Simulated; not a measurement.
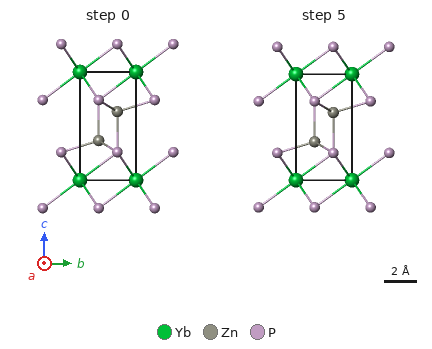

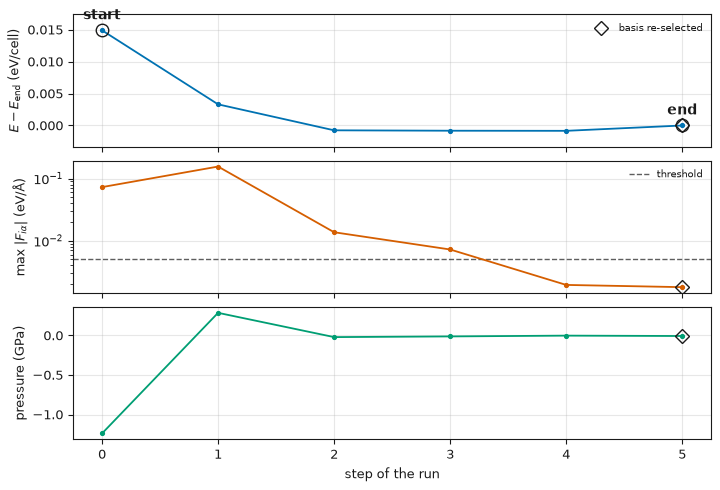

First and last geometry of a relaxation of solid YbZn2P2 (set up in P-3m1), with the history of the run. Style: ball-and-stick. Shown: the cell of the calculation, along the a axis.

Computed with DFT PBE, scalar-relativistic, plane waves, PAW. Settings: plane-wave cutoff 420 eV; k-point mesh 9 × 9 × 6; occupations gaussian; smearing width 0.05 eV; no spin polarisation; cell and atoms relaxed; force threshold 0.005 eV/Å; at most 80 steps.

Question: What do the curves and the structures tell?

Answer: It converged. Over 4 accepted moves (5 points after the start) the energy falls by 14.9 meV per cell of the calculation. Largest force component: 0.073 eV/Å at the start, 0.0018 eV/Å at the end. The pressure goes from −1.24 to −0.01 GPa. The SCF was repeated once at an unchanged geometry on a basis and grid sized afresh for the cell, which shifted the energy by 0.8 meV per cell of the calculation at most. The largest moves relative to the cell, 0.023 Å, are those of Zn atoms. By element the largest moves are Zn 0.023 Å, P 0.016 Å. Yb stays in place. The drawn cell changes as follows: a = b 4.048 → 4.045 Å (−0.1 %), c 6.766 → 6.638 Å (−1.9 %); the volume changes by −2.1 %. Near-neighbour distances that change, for instance: P–Yb 2.921 → 2.890 Å, P–Zn 2.538 → 2.529 Å, P–Zn 2.447 → 2.439 Å. The space group stays P-3m1 (No. 164).

Limits of the set-up: 4f states are treated without a Hubbard U.

Timing: the PBE cell relaxation behind this (5 atoms in its input) took 13 s on 8 threads of AMD EPYC 7R43 (Zen 3), with a peak memory of 0.73 GiB. Launch command: `dft run input.yaml --threads 8 --pin off --max-ram 14336MiB --backend cpu --events-out ev --progress --plain --runs-dir out`. The host was shared, and the program was a development build.
